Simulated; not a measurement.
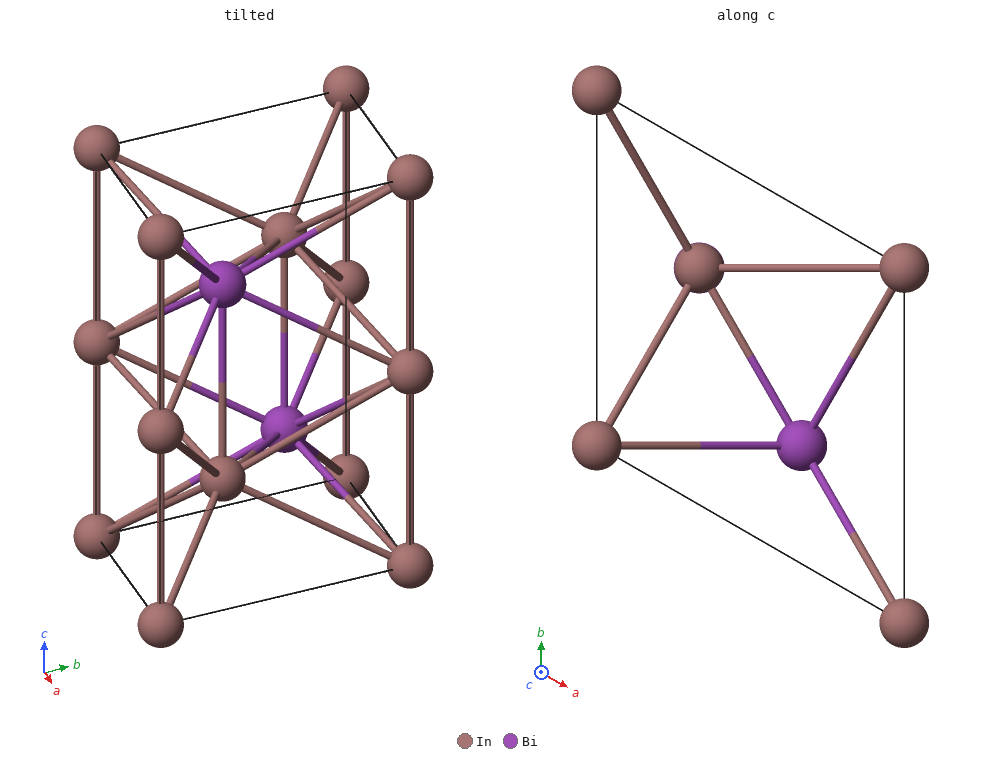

Figure: ball-and-stick view slightly off an axis and along the c axis. The outline marks the conventional unit cell. Cell: a = 5.54 Å, b = 5.54 Å, c = 6.74 Å, α = 90.00°, β = 90.00°, γ = 120.00°.

Provenance: a structure as deposited in the Crystallography Open Database. Earlier steps of the study may have refined or changed the cell and positions. It went into a calculation with the program.

**What structure is drawn here?**

The stoichiometry is In$_{2}$Bi. Its lattice is primitive hexagonal, its space group P6_3/mmc (No. 194). Prototype: Ni₂In type. With Z = 2, the cell contains 4 In, 2 Bi. The Bi atoms are each bonded to eleven In at about 3.2 to 3.6 Å. In takes two kinds of site: 2a with eight In and six Bi (about 3.4 to 3.6 Å to In, 3.6 Å to Bi); 2d with six In and five Bi (about 3.6 Å to In, 3.2 to 3.4 Å to Bi). The bonds build a three-dimensional framework.

Calculation details: DFT PBE, scalar-relativistic, plane waves, PAW; E_cut = 420 eV, a 9×9×6 k-point mesh, Gaussian smearing of 0.1 eV, no spin polarisation.

**Classify it as metallic or gapped, with the value.**

A metal: bands cross the Fermi level.

**State the Bader charges by element.**

In +0.16 e; Bi -0.32 e.

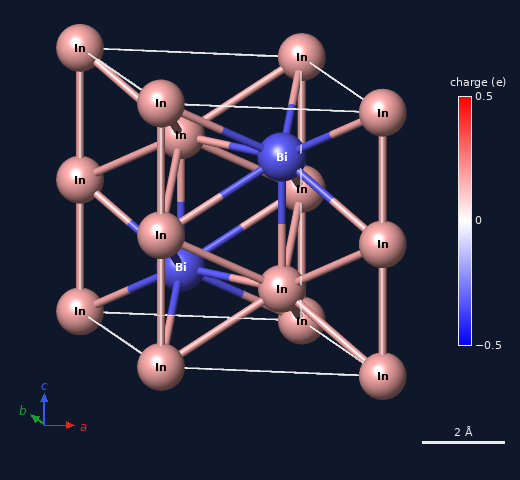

The atoms coloured by those charges. The run's cell of 6 atoms is drawn.

**Can this geometry be taken as optimised?**

Yes. All forces vanish to within 0.01 eV/Å. The pressure is 0.0 GPa, close to zero.

Time and hardware: the PBE single point behind this (6 atoms in its input) took 2.4 min (wall time) on one thread of Arm Neoverse V2. The command was `dft run input.yaml --threads 1 --pin off --max-ram 2560MiB --backend cpu --events-out ev --progress --plain --runs-dir out`. The host was shared, so the time is rough. The program was a development build.
